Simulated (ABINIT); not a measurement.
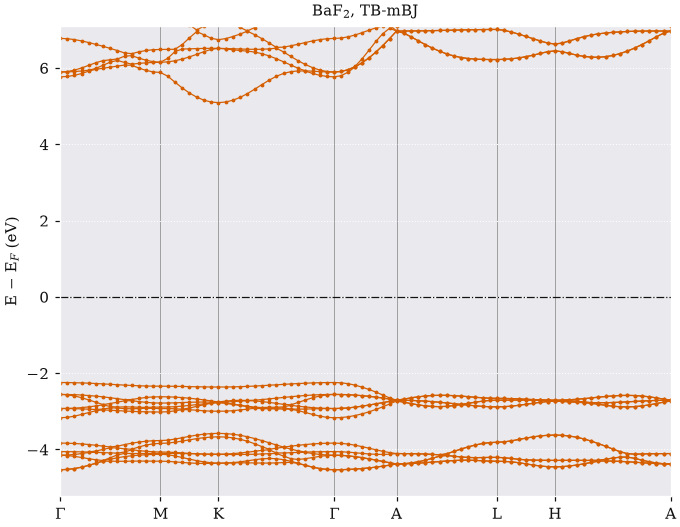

Describe the figure.

Band structure of BaF₂, space group P6_3/mmc, 6 atoms in the cell (a = 4.455 Å, c = 6.217 Å (hexagonal axes)). ABINIT; TB-mBJ, JTH PAW LDA v2.0, no spin polarisation, no spin-orbit coupling, 5×5×4 k mesh, 762 eV cutoff, Fermi-Dirac smearing of 0.05 eV. Energies are counted from the Fermi level. The path runs straight from each named point to the next.

An insulator. The gap along this path is 7.34 eV and indirect, from the valence-band top at Γ to the conduction-band bottom at K; the smallest direct gap is 7.45 eV, at K. At M the top valence band lies only 0.10 eV lower. The top valence level at Γ is a single band, not degenerate (spin aside). The top valence band spans 0.5 eV and the lowest conduction band 1.9 eV. The direct gaps are 9.16 eV at H, 8.01 eV at Γ and 8.22 eV at M.

This set's barium file shifts pressures by 1.5 GPa and gaps by 0.1 eV against other sets. The constant c of TB-mBJ comes from the pseudo density here, which moves gaps by up to 0.3 eV between sets of potentials. The PAW data sets were made with another functional. Spin-orbit coupling is left out, which matters for Ba. The usual form of BaF2 is fluorite.

Run time: the TB-mBJ band structure behind this (6 atoms in its input) took 7.5 min of wall time on 4 MPI ranks of Arm Neoverse V2. The command was `mpirun --bind-to none -np 4 abinit run.abi > log 2>&1`. The host was shared with other jobs, which can slow a run.
